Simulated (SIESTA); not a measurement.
# Energy of MnO2 along an even scaling of the cell

System: MnO2 (P4₂/mnm, 6 atoms in the cell).
Method: Kohn-Sham DFT of a periodic cell, PBE, PseudoDojo 0.4 standard, converted to PSML, spin-polarised (SIESTA 5.4.2).

The 7 runs differ only in the geometry, by an even scaling of the cell at fixed fractional positions. The structure derives from a Materials Project entry.

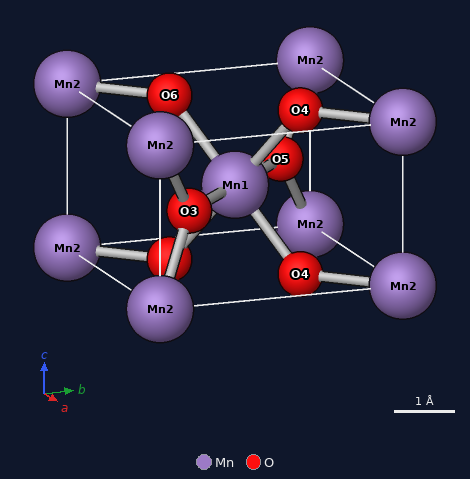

Figure 1. The structure of run 4 (ball-and-stick view of the cell of the calculation, seen slightly off an axis; atoms are numbered from 1 in the order of the input). An atom can appear more than once, as a periodic image.

## Input of run 4
```
SystemName                      MnO2
SystemLabel                     MnO2
NumberOfSpecies                 2
NumberOfAtoms                   6
%block ChemicalSpeciesLabel
  1  25 Mn
  2   8 O
%endblock ChemicalSpeciesLabel

LatticeConstant                 1.0 Ang
%block LatticeVectors
     4.4004184607     0.0000000000     0.0000000000
     0.0000000000     4.4004184607     0.0000000000
     0.0000000000     0.0000000000     2.8670779400
%endblock LatticeVectors
AtomicCoordinatesFormat         Fractional
%block AtomicCoordinatesAndAtomicSpecies
     0.5000000000     0.5000000000     0.5000000000  1  Mn
     0.0000000000     0.0000000000     0.0000000000  1  Mn
     0.8049161500     0.1950838500     0.5000000000  2  O
     0.6950838500     0.6950838500     0.0000000000  2  O
     0.1950838500     0.8049161500     0.5000000000  2  O
     0.3049161500     0.3049161500     0.0000000000  2  O
%endblock AtomicCoordinatesAndAtomicSpecies

%block kgrid.MonkhorstPack
    6   0   0  0.0
    0   6   0  0.0
    0   0   9  0.0
%endblock kgrid.MonkhorstPack
XC.Functional                   GGA
XC.Authors                      PBE
PAO.BasisSize                   DZP
PAO.EnergyShift                 0.003 Ry
Mesh.Cutoff                     800 Ry
Spin                            polarized
%block DM.InitSpin
    1   4.000
    2   4.000
    3   0.000
    4   0.000
    5   0.000
    6   0.000
%endblock DM.InitSpin
OccupationFunction              FD
ElectronicTemperature           0.05 eV
MaxSCFIterations                200
SCF.MustConverge                false
SCF.Mixer.Method                Pulay
SCF.Mixer.Weight                0.1
SCF.Mixer.History               10
SCF.DM.Tolerance                5.0e-05
SCF.H.Tolerance                 1.0e-03 eV
WriteForces                     true
Charge.Mulliken                 end
%block PAO.Basis
  Mn 5
  n=3 0 2
    2.732 0.000
  n=4 0 2
    7.626 0.000
  n=3 1 2
    3.070 0.000
  n=4 1 1
    7.626
  n=3 2 2
    5.108 0.000
%endblock PAO.Basis
```

Command:
```bash
siesta < MnO2.fdf > MnO2.out 2>&1
```

Run 2 differs from it as follows:
```diff
-     4.4004184607     0.0000000000     0.0000000000
-     0.0000000000     4.4004184607     0.0000000000
-     0.0000000000     0.0000000000     2.8670779400
+     4.3409460560     0.0000000000     0.0000000000
+     0.0000000000     4.3409460560     0.0000000000
+     0.0000000000     0.0000000000     2.8283288935
```

## Results, with one run withheld

| run | volume per atom (Å³) | free energy per atom, from the lowest run given (meV) | pressure (GPa) |
| --- | --- | --- | --- |
| 1 | 8.698 | 70.05 | 27.83 |
| 2 | 8.883 | ? | ? |
| 3 | 9.068 | 22.06 | 14.28 |
| 4 | 9.253 | 8.79 | 8.79 |
| 5 | 9.438 | 1.63 | 3.71 |
| 6 | 9.623 | 0.00 | −0.79 |
| 7 | 9.808 | 3.28 | −4.83 |

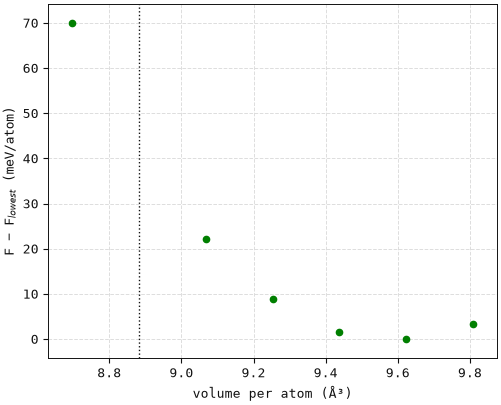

Figure 2. Free energy per atom of the runs given; the dotted line marks run 2.

What should run 2 give?

A cubic polynomial in V^(−2/3) (the Birch–Murnaghan form), fitted to the 6 runs given, misses them by at most 0.01 meV per atom. With x = V^(−2/3) − 0.22608 Å⁻², it reads F = 6.288 + 2828 x + 3.1592e+05 x² + 5.0254e+05 x³ (meV per atom). At run 2 it gives 42.22 meV per atom, and the run itself gives 42.13. The slope of the fit gives a pressure −dF/dV of 20.65 GPa there, and the run prints 20.64 GPa. The fit has its minimum at 9.589 Å³ per atom, where V d²F/dV² gives 225 GPa. Cell shape and fractional positions are held, so this is the stiffness under even scaling; the relaxed bulk modulus wasn't computed.

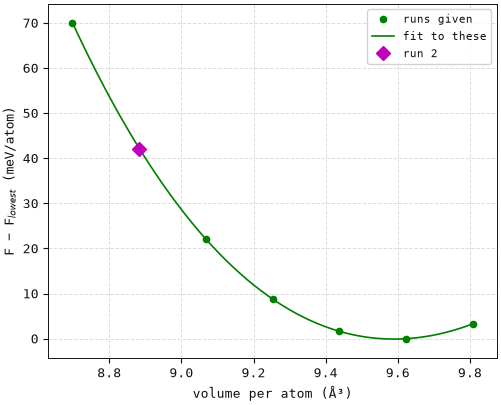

Figure 3. The fit and the withheld run.

## Some lines of the output (run 2)
```
[...]
outcell: Cell volume (Ang**3)        :     53.2965
stepf: Fermi-Dirac step function
siesta: Etot    =     -7691.637037
siesta: FreeEng =     -7691.637821
        iscf     Eharris(eV)        E_KS(eV)     FreeEng(eV)     dDmax    Ef(eV) dHmax(eV)
siesta: E_KS(eV) =            -7726.6503
siesta: E_KS - E_eggbox =     -7726.6503
siesta: Etot    =     -7726.650295
siesta: FreeEng =     -7726.656688
siesta:         Fermi =      -5.882359
siesta: Cell volume =         53.296500 Ang**3
    Orbital volume contribution        =           3.053386 eV
```

Notes: Points of doubt noted for this run: mulliken charges of long orbitals. With a small basis of atomic orbitals these values can differ much from converged plane-wave results.

Time and hardware: 7 timed runs behind this (PBE single point; inputs of 6 atoms) needed 2.6 to 3.1 min of wall time each (median 2.7 min), on one thread of Arm Neoverse V2. The hosts were shared, so the times are rough.
